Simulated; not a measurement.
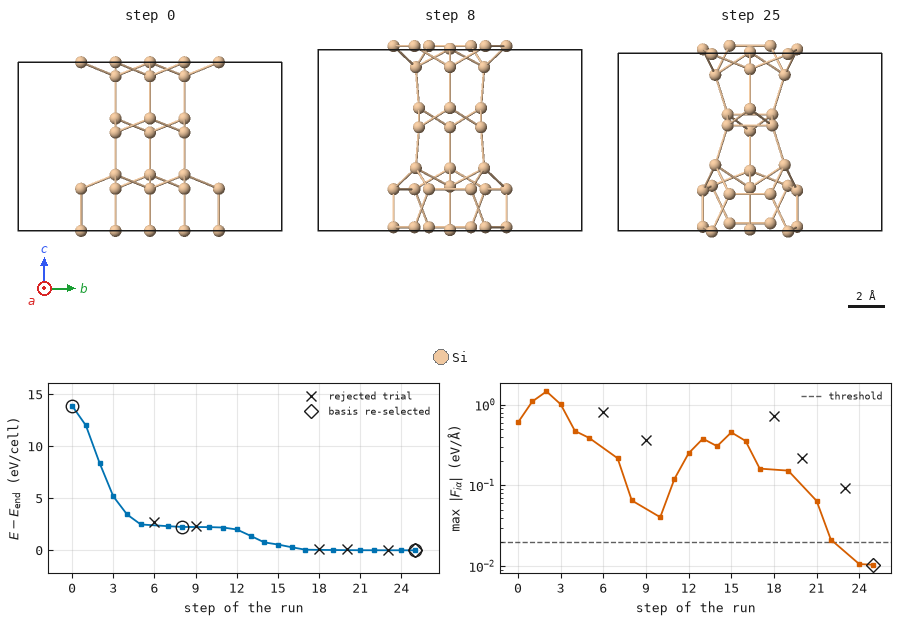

Frames of a relaxation of a wire of composition Si, marked on the history of the run. Style: ball-and-stick. Shown: the cell of the calculation, with the vacuum cut short, along the a axis.

Case: wire along [1 1 1], 26 atoms a period.

All numbers below come from DFT PBEsol, scalar-relativistic, plane waves, PAW. Set-up: plane-wave cutoff 420 eV; k-point mesh 1 × 1 × 4; occupations gaussian; smearing width 0.05 eV; collinear spin; cell relaxed at fixed a, b, alpha, beta, gamma; force threshold 0.02 eV/Å; at most 45 steps.

Describe the path.

The largest moves relative to the centre of the atoms, 1.35 Å, are those of Si atoms. Along the periodic axis the drawn cell goes c 9.411 → 9.906 Å (+5.3 %). Among the contacts that change: Si–Si 3.842 → 2.281 Å, Si–Si 3.842 → 2.350 Å, Si–Si 4.505 → 3.100 Å, Si–Si 3.842 → 2.491 Å. New bonds form, among them: Si–Si (3.84 → 2.28 Å), Si–Si (3.84 → 2.35 Å). Bond angles that change, for instance: Si–Si–Si 109.5° → 64.5°, Si–Si–Si 109.5° → 66.8°, Si–Si–Si 109.5° → 69.5°. After 19 accepted moves (25 points after the start) the energy has fallen by 13.905 eV per cell of the calculation. Largest force component: 0.61 eV/Å at the start, 0.01 eV/Å at the end. The line search rejected the trial steps at points 6, 9, 18, 20, 23 of the run, counted from 0. The SCF was repeated once at an unchanged geometry on a basis and grid sized afresh for the cell, which shifted the energy by 8.7 meV per cell of the calculation at most. The program noted that the starting moments weren't kept. The run may lie on a higher electronic state than the lowest, so the end point isn't shown to be the ground-state structure. From step 0 to 8: Si atoms move most (0.86 Å), energy −11.651 eV per cell of the calculation. From step 8 to 25: Si atoms move most (0.82 Å), energy −2.254 eV per cell of the calculation.

| step | E − E(0), meV/atom | largest force component, eV/Å | note |
| --- | --- | --- | --- |
| 0 | 0.00 | 0.6057 |  |
| 1 | -72.62 | 1.0984 |  |
| 2 | -211.70 | 1.4644 |  |
| 3 | -335.16 | 1.0134 |  |
| 4 | -401.89 | 0.4740 |  |
| 5 | -438.98 | 0.3886 |  |
| 6 | -431.34 | 0.8182 | rejected |
| 7 | -445.33 | 0.2176 |  |
| 8 | -448.11 | 0.0652 |  |
| 9 | -445.09 | 0.3648 | rejected |
| 10 | -448.75 | 0.0404 |  |
| 11 | -450.29 | 0.1206 |  |
| 12 | -457.52 | 0.2510 |  |
| 13 | -480.89 | 0.3799 |  |
| 14 | -505.21 | 0.3069 |  |
| 15 | -513.24 | 0.4551 |  |
| 16 | -523.29 | 0.3568 |  |
| 17 | -532.43 | 0.1617 |  |
| 18 | -529.41 | 0.7167 | rejected |
| 19 | -533.63 | 0.1528 |  |
| 20 | -531.42 | 0.2187 | rejected |
| 21 | -534.32 | 0.0644 |  |
| 22 | -534.44 | 0.0214 |  |
| 23 | -534.32 | 0.0921 | rejected |
| 24 | -534.47 | 0.0106 |  |
| 25 | -534.80 | 0.0104 | same geometry, new basis |

Timing: the PBEsol cell relaxation behind this (26 atoms in its input) needed 11 min of wall time on 4 threads of AMD EPYC 9R45 (Zen 5), with a peak memory of 5.8 GiB. The command was `dft run input.yaml --threads 4 --pin off --max-ram 11264MiB --backend cpu --events-out ev --progress --plain --runs-dir out`. The host was shared with other jobs. The program was a development build.
